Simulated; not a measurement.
## Geometry relaxation of MoS₂

- system: MoS₂ (slab, 3 atoms in the cell)
- method: DFT PBE+D3(BJ), scalar-relativistic, plane waves, PAW, no spin polarisation

The structure derives from a Materials Project entry. It belongs to a series of runs on one base structure; here: clean surface, atoms relaxed.

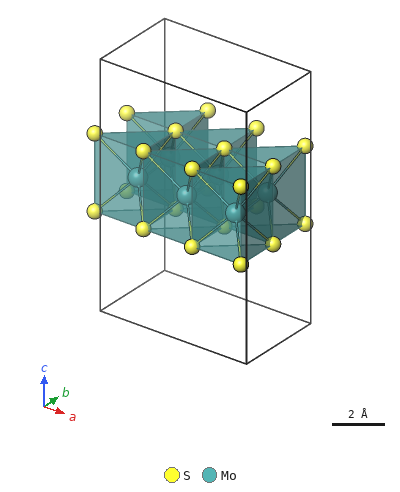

*The structure as given in the input (polyhedral view of the 3 × 2 repeat of the cell, with the vacuum cut short, seen slightly off an axis; polyhedra are completed across the faces of the cell).*

Key numbers:

- outcome: converged
- electrons treated: 26
- free energy: −6763.7649 eV
- vacuum level above the Fermi level, top face: 5.03 eV
- vacuum level above the Fermi level, bottom face: 5.03 eV
- Fermi energy: −0.695 eV
- gap on the k-point mesh: 1.78 eV
- final volume: 199.39 Å³
- vacuum level above the Fermi level (upper face): 5.03 eV
- largest force (length of the vector) at the end: 0.010 eV/Å
- hardware: 1 thread of Intel Xeon (Granite Rapids), 192 GiB of memory available, shared host
- wall time: 6.3 s
- peak memory: 0.44 GiB

Input file:
```yaml
crystal:
  lattice:
    - [3.1546236326, -2.9e-09, 0.0]
    - [-1.5773118138, 2.7319842066, 0.0]
    - [0.0, 0.0, 23.1355213657]
  atoms:
    - { symbol: S, position: [0.6666666667, 0.3333333333, 0.4322357747] }
    - { symbol: Mo, position: [0.3333333333, 0.6666666667, 0.4999991833] }
    - { symbol: S, position: [0.6666666667, 0.3333333333, 0.5677642253] }
basis:
  ecutwfc: 420
  fft_grid_basis: typed
kpoints:
  mp_grid: { grid: [9, 9, 1] }
hamiltonian:
  xc: pbe
  dispersion: d3bj
scf:
  occupations: { method: gaussian, width: 0.05 }
output:
  forces: true
  eigenvalues: true
efield:
  axis: 3
  dipole_correction: true
  ramp_width: 0.04
relax:
  adjacent_minimum: "off"
  f_tol: 0.04
  max_steps: 40
```

Launch command:
```bash
dft run input.yaml --threads 1 --pin off --max-ram 2211MiB --backend cpu --events-out ev --progress --plain --runs-dir out
```

Log:
```
Engine: dft, x86_64-unknown-linux-gnu
Pseudopotentials: kind: paw
Pseudopotential: S, paw, valence charge 6, recommended cutoff 420 eV (normal), S.paw
Pseudopotential: Mo, paw, valence charge 14, recommended cutoff 420 eV (normal), Mo.paw
Functional definition: PBE
  parameter kappa = 0.804
  parameter beta = 0.06672455060314922
  exchange = pbe_x(kappa = kappa, mu = beta*pi^2/3)
  correlation = pbe_c(beta = beta)
Crystal: 3 atoms, lattice volume = 199.391 Å³
Basis set: ecut = 420 eV, 3845 PW (Γ), exchange–correlation on 48×48×320 points (8 copies of the dense FFT grid, shifted against one another)
Bands: 17, of which v1, the nominal top of the filled ones, is band 13 counted from 1 (12 counted from 0)
Symmetry: 6 space group operations
k-points: 12 of 81 (time reversal used)
Non-local potential: S, projectors of the file, l = 0: 2, l = 1: 2, l = 2: 2
Non-local potential: Mo, projectors of the file, l = 0: 3, l = 1: 2, l = 2: 2, l = 3: 1
PAW form: soft (Blöchl's): semilocal exchange-correlation on the pseudo side does not see the compensation charge
PAW one-centre angular grid: S, 110 points (default); XC on 64 Gauss nodes
PAW one-centre angular grid: Mo, 590 points (default); XC on 64 Gauss nodes
Initial density: superposition of atomic densities (neutral atoms: chi_scale 0, normalization atom), corrected by the library's trained network
Initial wavefunctions: pseudopotential atomic-orbital guess
Functional: x = pbe(κ = 0.804, μ = 0.2195149727645171), c = pbe(β = 0.06672455060314922)
SCF iter   1: F=—  HF=-6763.756730 eV  |F-HF|=—  |Δ(HF+E_count)|=         —  Δρ=2.90e-3  dr2=6.18e-3  ethr=1.77e-3  p=-0.000 e·Å  D=-1.40e-6 V/Å  ΔV_dip=0.00 eV  dr2_dipole=1.17e-7  V_vac-E_F(+/−)=5.22/5.22 eV  ⟨swp⟩=9.5  Hψ=1456  notcnv=0
efield: sawtooth ramp at fractional position 0.9800 (placed from the atoms, in the widest stretch of the axis that holds none; the zero of the levels goes with the place), width 0.0400; the density the first Hamiltonian is built on has a dipole p = -0.000 e·Å; the dipole correction subtracts the counter field D = -1.40e-6 V/Å, which shifts the + side's vacuum level by +0.00 eV against the − side's; the planar-averaged density in the ramp window peaks in size at 1.0e-5 e/Å³
preconditioner: auto → none  [insulator: Δε(μ)=1.776 eV  Ē_g=8.109 eV  σ=0.050 eV  W_gap=1.00  n_scr=14 (ndim 8)  ℏωp=11.2 eV  f_vac=0.703  D(μ)=0.00/eV (n_scr^D=0)  ε∞_Penn≈2.9]
SCF iter   2: F=—  HF=-6763.763743 eV  |F-HF|=—  |Δ(HF+E_count)|=   7.01e-3  Δρ=2.01e-3  dr2=1.37e-2  ethr=2.38e-5  p=0.000 e·Å  D=2.29e-4 V/Å  ΔV_dip=-0.01 eV  dr2_dipole=4.09e-6  V_vac-E_F(+/−)=5.01/5.02 eV  ⟨swp⟩=2.2  Hψ=485  notcnv=0
SCF iter   3: F=—  HF=-6763.764304 eV  |F-HF|=—  |Δ(HF+E_count)|=   5.61e-4  Δρ=1.54e-3  dr2=8.18e-3  ethr=2.38e-5  p=-0.001 e·Å  D=-4.79e-4 V/Å  ΔV_dip=0.01 eV  dr2_dipole=1.55e-5  V_vac-E_F(+/−)=5.15/5.14 eV  ⟨swp⟩=2.0  Hψ=334  notcnv=0
SCF iter   4: F=—  HF=-6763.764762 eV  |F-HF|=—  |Δ(HF+E_count)|=   4.58e-4  Δρ=6.94e-4  dr2=1.91e-3  ethr=2.38e-5  p=0.001 e·Å  D=1.17e-3 V/Å  ΔV_dip=-0.03 eV  dr2_dipole=8.70e-5  V_vac-E_F(+/−)=5.07/5.10 eV  ⟨swp⟩=1.2  Hψ=206  notcnv=0
SCF iter   5: F=—  HF=-6763.764815 eV  |F-HF|=—  |Δ(HF+E_count)|=   5.35e-5  Δρ=2.04e-4  dr2=9.66e-5  ethr=7.35e-6  p=-0.000 e·Å  D=-3.21e-4 V/Å  ΔV_dip=0.01 eV  dr2_dipole=7.32e-6  V_vac-E_F(+/−)=5.04/5.04 eV  ⟨swp⟩=1.9  Hψ=232  notcnv=0
SCF iter   6: F=-6763.764851 eV  HF=-6763.764850 eV  |F-HF|=8.68e-7  |Δ(HF+E_count)|=   3.54e-5  Δρ=4.85e-5  dr2=2.49e-6  ethr=1.54e-7  p=-0.000 e·Å  D=-4.03e-5 V/Å  ΔV_dip=0.00 eV  dr2_dipole=1.31e-7  V_vac-E_F(+/−)=5.03/5.03 eV  ⟨swp⟩=9.4  Hψ=1167  notcnv=0
SCF 1 converged in 6 iterations: F = -6763.764851 eV  dr2 = 2.49e-6
  greatest PAW one-centre occupation: 0.998 electrons in one spin orbital (limit 2), on the Mo atom at site 1 (counted from 0), in its partial waves of l = 0
relax step   1: F+E_penalty+E_count = -6763.76485136 eV  Δ(F+E_penalty+E_count) = +0.000e0 eV  max|allowed force component| = 1.019e-2 eV/Å  Δτ_max = 0.0000 Å  (6 SCF iters, dr2 threshold 4.00e-5 eV, accepted)
Initial density: handed on by an earlier stage of this run
Initial wavefunctions: those handed on with the density
iter 1 solved again at ethr=9.51e-9 eV; its pass at ethr=3.10e-3 eV (dr2=2.47e-6 eV) is discarded
SCF iter   1: F=—  HF=-6763.764787 eV  |F-HF|=—  |Δ(HF+E_count)|=         —  Δρ=4.85e-5  dr2=2.47e-6  ethr=9.51e-9  p=-0.000 e·Å  D=-4.03e-5 V/Å  ΔV_dip=0.00 eV  dr2_dipole=1.31e-7  V_vac-E_F(+/−)=5.03/5.03 eV  ⟨swp⟩=1.0  Hψ=696  notcnv=0
efield: sawtooth ramp at fractional position 0.9800 (handed on by an earlier solve), width 0.0400; the density the first Hamiltonian is built on has a dipole p = -0.000 e·Å; the dipole correction subtracts the counter field D = -4.03e-5 V/Å, which shifts the + side's vacuum level by +0.00 eV against the − side's; the planar-averaged density in the ramp window peaks in size at 2.1e-6 e/Å³
preconditioner: auto → none  [insulator: Δε(μ)=1.775 eV  Ē_g=8.118 eV  σ=0.050 eV  W_gap=1.00  n_scr=14 (ndim 8)  ℏωp=11.2 eV  f_vac=0.704  D(μ)=0.00/eV (n_scr^D=0)  ε∞_Penn≈2.9]
SCF iter   2: F=—  HF=-6763.764854 eV  |F-HF|=—  |Δ(HF+E_count)|=   6.74e-5  Δρ=4.10e-5  dr2=1.69e-5  ethr=9.51e-9  p=0.000 e·Å  D=2.04e-4 V/Å  ΔV_dip=-0.00 eV  dr2_dipole=2.90e-6  V_vac-E_F(+/−)=5.03/5.03 eV  ⟨swp⟩=2.2  Hψ=315  notcnv=0
SCF iter   3: F=—  HF=-6763.764853 eV  |F-HF|=—  |Δ(HF+E_count)|=   1.04e-6  Δρ=2.59e-5  dr2=6.30e-6  ethr=9.51e-9  p=-0.000 e·Å  D=-1.40e-4 V/Å  ΔV_dip=0.00 eV  dr2_dipole=1.36e-6  V_vac-E_F(+/−)=5.03/5.03 eV  ⟨swp⟩=2.8  Hψ=341  notcnv=0
SCF iter   4: F=—  HF=-6763.764853 eV  |F-HF|=—  |Δ(HF+E_count)|=   6.86e-9  Δρ=2.19e-5  dr2=2.33e-6  ethr=9.51e-9  p=0.000 e·Å  D=1.46e-5 V/Å  ΔV_dip=-0.00 eV  dr2_dipole=1.28e-8  V_vac-E_F(+/−)=5.03/5.03 eV  ⟨swp⟩=2.1  Hψ=263  notcnv=0
SCF iter   5: F=—  HF=-6763.764853 eV  |F-HF|=—  |Δ(HF+E_count)|=   1.11e-7  Δρ=7.01e-6  dr2=1.61e-7  ethr=8.96e-9  p=0.000 e·Å  D=4.15e-6 V/Å  ΔV_dip=-0.00 eV  dr2_dipole=7.84e-10  V_vac-E_F(+/−)=5.03/5.03 eV  ⟨swp⟩=1.2  Hψ=206  notcnv=0
SCF iter   6: F=-6763.764853 eV  HF=-6763.764853 eV  |F-HF|=1.17e-9  |Δ(HF+E_count)|=   2.97e-8  Δρ=1.07e-6  dr2=1.46e-9  ethr=3.85e-10  p=-0.000 e·Å  D=-2.94e-7 V/Å  ΔV_dip=0.00 eV  dr2_dipole=8.03e-13  V_vac-E_F(+/−)=5.03/5.03 eV  ⟨swp⟩=5.2  Hψ=815  notcnv=0
SCF 2 converged in 6 iterations: F = -6763.764853 eV  dr2 = 1.46e-9
relax step   2: F+E_penalty+E_count = -6763.76485279 eV  Δ(F+E_penalty+E_count) = -1.431e-6 eV  max|allowed force component| = 9.910e-3 eV/Å  Δτ_max = 0.0000 Å  (6 SCF iters, accepted)
```

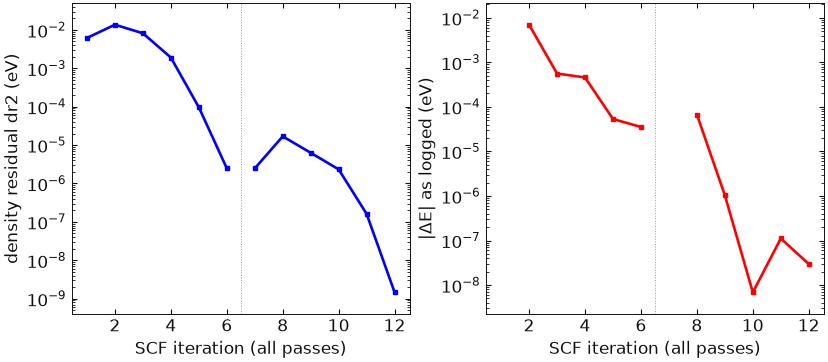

*Convergence of the self-consistent field: density residual dr2 and size of the energy change against the SCF iteration. The dotted lines part the SCF passes of the relaxation: geometry steps, rejected trials and re-solves on a re-selected basis.*

The passes take 6 and 6 iterations.

```
SCF converged after 6 iterations
Free energy (F): -6763.764853 eV
Harris-Foulkes:  -6763.764853 eV  (|F-HF|=1.17e-9)
Internal energy: -6763.764853 eV  (E = F + TS)
E sigma→0 (E₀):  -6763.764853 eV
Fermi energy:    -0.695433 eV
Dipole field:    D = 0.000001 V/Å  (p = 0.000001 e·Å, saw-weighted, corrected)
Work function:   Φ+ = 5.0328 eV   Φ− = 5.0328 eV
Levels:          The Fermi level and band energies are counted from a zero that moves with the ramp; work functions are not
--- Per-component energies (eV) ---
  E_band       = -463.044234
  E_kinetic    = 656.195246
  E_local      = -19806.656368  (includes V_loc(G=0)·N_el)
  E_nonlocal   = 199.136162
  E_hartree    = 9523.323523
  E_xc         = -378.521963
  E_vxc        = -405.001007  (∫ρ·V_xc dr)
  E_paw        = -4401.547527  (= ΣΔE_a)
  E_vpaw       = -153.362371  (= ΣTr[D̂ρ^β])
  E_aug_tail   = 0.000039  (compensation charges beyond the density's cutoff)
  E_efield     = 0.000000  (sawtooth field / dipole correction)
  E_vefield    = 0.000000  (∫n·V_field dr)
  E_ewald      = 7445.263562
  E_disp       = -0.957528  (pairwise vdW)
  E_smearing   = -0.000000  (= −TS)
  E_closure    = 0.000000  (closes the sum)
  Σ components = -6763.764853   (vs F -6763.764853, Δ=0.00e0)
--- Forces (eV/Å), atoms counted from 1 ---
  atom   1  S     -0.00000000    -0.00000000     0.00932728
  atom   2  Mo    -0.00000000    -0.00000000     0.00058490
  atom   3  S     -0.00000000    -0.00000000    -0.00990865
  max |Σ_I F_I| component: 3.53e-6 eV/Å
--- Band table (eV; the first three rows and the last of 12) ---
  k-point 0: bands = ["-62.4190", "-36.5755", "-36.3352", "-36.3352", "-15.7496", "-14.4417", "-7.2604", "-4.1552", "-4.1552", "-3.4350", "-3.0310", "-3.0310", "-1.6644", "1.2544", "1.2544", "1.4900", "1.4900"]
  k-point 1: bands = ["-62.4141", "-36.5659", "-36.3840", "-36.3463", "-15.5626", "-14.3637", "-7.0512", "-4.5520", "-4.0975", "-3.9606", "-3.3160", "-2.6745", "-1.7524", "1.0230", "1.0595", "1.2886", "1.5614"]
  k-point 2: bands = ["-62.4017", "-36.5415", "-36.5058", "-36.3742", "-15.0538", "-14.1524", "-6.6486", "-5.2738", "-4.9817", "-3.8948", "-3.4542", "-2.8288", "-2.1944", "0.5828", "0.9073", "1.2372", "2.1445"]
  k-point 11: bands = ["-62.3717", "-36.6404", "-36.5946", "-36.4826", "-13.5139", "-13.4820", "-7.0629", "-6.2296", "-5.6973", "-5.1329", "-4.4994", "-3.7817", "-1.5831", "0.1923", "1.4516", "2.0299", "3.4155"]
--- Relaxed structure (2 steps of the walk, 2 accepted, 0 SCFs on fresh bases) ---
  F+E_penalty+E_count = -6763.76485279 eV   max|allowed force component| = 9.910e-3 eV/Å
  atoms:
    - { symbol: S, position: [0.6666666666666666, 0.33333333333333337, 0.4322357747000001] }
    - { symbol: Mo, position: [0.33333333333333326, 0.6666666666666667, 0.49999918330000004] }
    - { symbol: S, position: [0.6666666666666666, 0.33333333333333337, 0.5677642253] }
```

Trajectory as extended XYZ (Å, eV, eV/Å), 2 frames, from step=1 to step=2:
```
3
Lattice="3.1546 -0.0000 0.0000 -1.5773 2.7320 0.0000 0.0000 0.0000 23.1355" Properties=species:S:1:pos:R:3:forces:R:3 step=1 energy=-6763.76485
S     1.5773    0.9107   10.0000    0.0000   0.0000   0.0098
Mo    0.0000    1.8213   11.5677    0.0000   0.0000   0.0002
S     1.5773    0.9107   13.1355    0.0000   0.0000  -0.0103
3
Lattice="3.1546 -0.0000 0.0000 -1.5773 2.7320 0.0000 0.0000 0.0000 23.1355" Properties=species:S:1:pos:R:3:forces:R:3 step=2 energy=-6763.76485
S     1.5773    0.9107   10.0000    0.0000   0.0000   0.0093
Mo    0.0000    1.8213   11.5677    0.0000   0.0000   0.0006
S     1.5773    0.9107   13.1355    0.0000   0.0000  -0.0099
```
